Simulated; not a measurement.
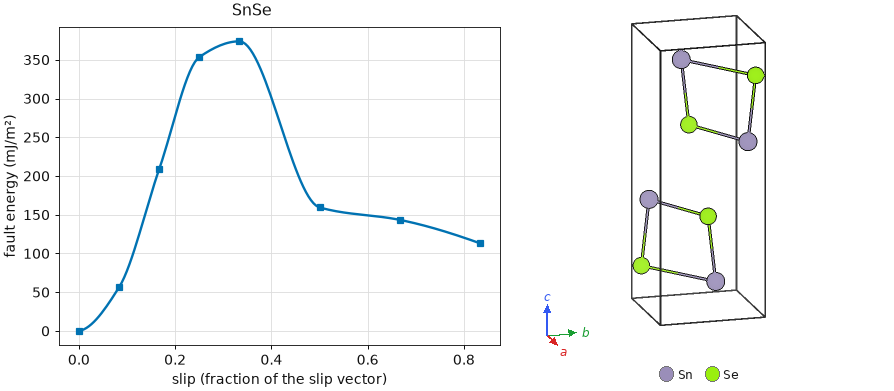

The plot gives the computed fault energy against slip for SnSe, space group Pnma (No. 62). The cell is drawn beside the plot.

Structure:
```xyz
8
Lattice="0.0000 -4.1672 0.0000 0.0000 0.0000 -4.3884 11.4836 0.0000 0.0000" Properties=species:S:1:pos:R:3 pbc="T T T"
Sn    7.0929   -3.1254   -3.9669
Sn    4.3907   -1.0418   -0.4215
Sn   10.1325   -1.0418   -1.7727
Sn    1.3511   -3.1254   -2.6157
Se    4.0996   -3.1254   -2.2952
Se    7.3840   -1.0418   -2.0932
Se    1.6422   -1.0418   -0.1010
Se    9.8414   -3.1254   -4.2874
```

Computed with an electronic-structure code: rigid slide of a crystal across a plane by tilting cell vector c, one fault a cell, unrelaxed, by plane-wave density functional theory with PAW datasets, free energies less that of the undisturbed cell; scalar-relativistic. Level: PBE with D3(BJ), no spin polarisation.

```
          setting                                        value
      wave cutoff                                       420 eV
           k mesh                                        8×8×3
      occupations                                     Gaussian
   smearing width                                      0.05 eV
          k shift                       (0, 0, 0) (mesh steps)
            start                                      relaxed
height of the cut                0 (fraction of cell vector c)
      slip vector  (1, -1) (multiples of cell vectors a and b)
```

From this curve and the settings, what does the calculation give for the shear traction and gap on the k mesh at the same points?

The shear traction goes from −0.01 GPa at slip 0.0000 to −1.28 GPa at 0.8333, not monotonically, with a high of 3.43 GPa at 0.1667 and a low of −1.59 GPa at 0.5000. The gap on the k mesh stays open and runs from 0.572 eV at slip 0.0000 to 0.567 eV at 0.8333, with its least value, 0.063 eV, at 0.3333.

```json
{"slip (fraction of the slip vector)": "0.0000", "shear traction (GPa)": "-0.01", "gap on the k mesh (eV)": "0.572"}
{"slip (fraction of the slip vector)": "0.0833", "shear traction (GPa)": "2.24", "gap on the k mesh (eV)": "0.557"}
{"slip (fraction of the slip vector)": "0.1667", "shear traction (GPa)": "3.43", "gap on the k mesh (eV)": "0.440"}
{"slip (fraction of the slip vector)": "0.2500", "shear traction (GPa)": "1.87", "gap on the k mesh (eV)": "0.243"}
{"slip (fraction of the slip vector)": "0.3333", "shear traction (GPa)": "-1.05", "gap on the k mesh (eV)": "0.063"}
{"slip (fraction of the slip vector)": "0.5000", "shear traction (GPa)": "-1.59", "gap on the k mesh (eV)": "0.112"}
{"slip (fraction of the slip vector)": "0.6667", "shear traction (GPa)": "0.51", "gap on the k mesh (eV)": "0.374"}
{"slip (fraction of the slip vector)": "0.8333", "shear traction (GPa)": "-1.28", "gap on the k mesh (eV)": "0.567"}
```

Keep in mind: odd k mesh can miss points on the zone edge.

Cost: 8 of the runs behind this (PBE+D3(BJ) single point; inputs of 8 atoms) took 49 to 82 s of wall time each (median 74 s), on 2 threads of Intel Xeon at 2.5 GHz (Skylake/Cascade Lake). Launch command: `dft run input.yaml --threads 2 --pin off --max-ram 5120MiB --backend cpu --events-out ev --progress --plain --runs-dir out`. The hosts were shared with other jobs. The program was a development build.
